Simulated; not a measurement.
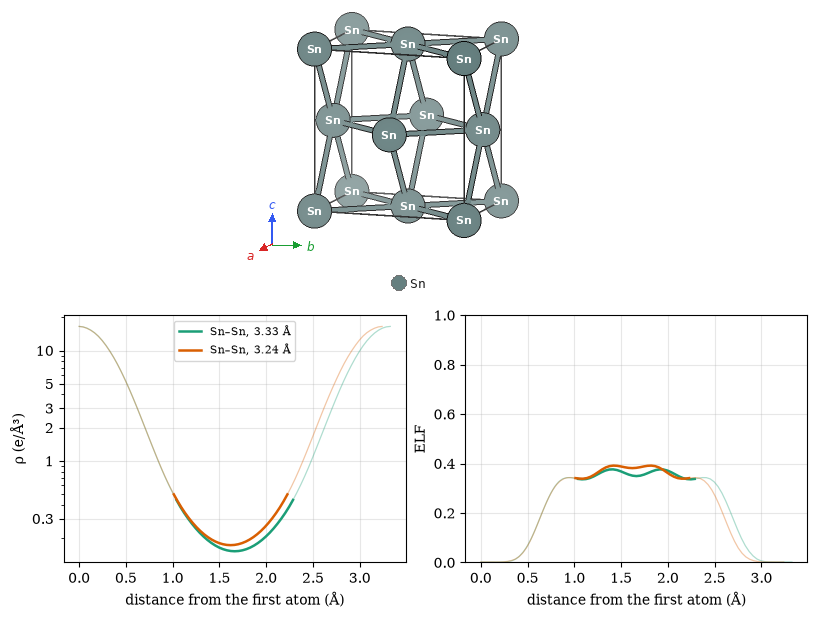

The picture shows: Sn. Valence pseudo-density and electron localisation function along straight lines between neighbouring atoms. Thin, pale parts lie inside the atomic spheres. The structure is drawn too.

Space group Fmmm; a structure from a database of computed crystals, not necessarily the ambient phase; changed on purpose from its base cell (strain -0.0400 x Voigt [0, 0, 0, 0, 0, 1], atoms carried along).

Theory: DFT PBEsol, scalar-relativistic, plane waves, PAW.

In a PAW calculation such maps are meaningful between the atoms, not at the nuclei.

Input file:

```
crystal:
  lattice:
    - [-1.9325448556, 1.9325448556, 1.8946518192]
    - [1.9325448556, -1.9325448556, 1.8946518192]
    - [1.8567587828, 1.8567587828, -1.8946518192]
  atoms:
    - { symbol: Sn, position: [0.0, 0.0, 0.0] }
basis:
  ecutwfc: 420
kpoints:
  mp_grid: { grid: [18, 18, 18] }
hamiltonian:
  xc: pbesol
scf:
  occupations: { method: gaussian, width: 0.15 }
output:
  forces: true
  stress: true
  eigenvalues: true
  write_density: true
  write_potential: true
  elf: true
  volumetric_format: npy
```

Command:

```sh
dft run input.yaml --threads 1 --pin off --max-ram 2560MiB --backend cpu --events-out ev --progress --plain --runs-dir out
```

Below, planes, directions and counts refer to the conventional cell (a = 3.79 Å, b = 5.25 Å, c = 5.47 Å, α = 90.00°, β = 90.00°, γ = 90.00°).

### What can be read from the curves?

Sn–Sn (3.33 Å): the density is about 0.15 e/Å³ at the midpoint; the ELF is about 0.35 at the midpoint.
Sn–Sn (3.24 Å): the density is about 0.17 e/Å³ at the midpoint; the ELF is about 0.40 at the midpoint.

Run time: the PBEsol single point behind this took 21 s (wall time) on one thread of Arm Neoverse V1, with a peak memory of 0.5 GiB. The host was shared, so the time is rough. The program was a development build.
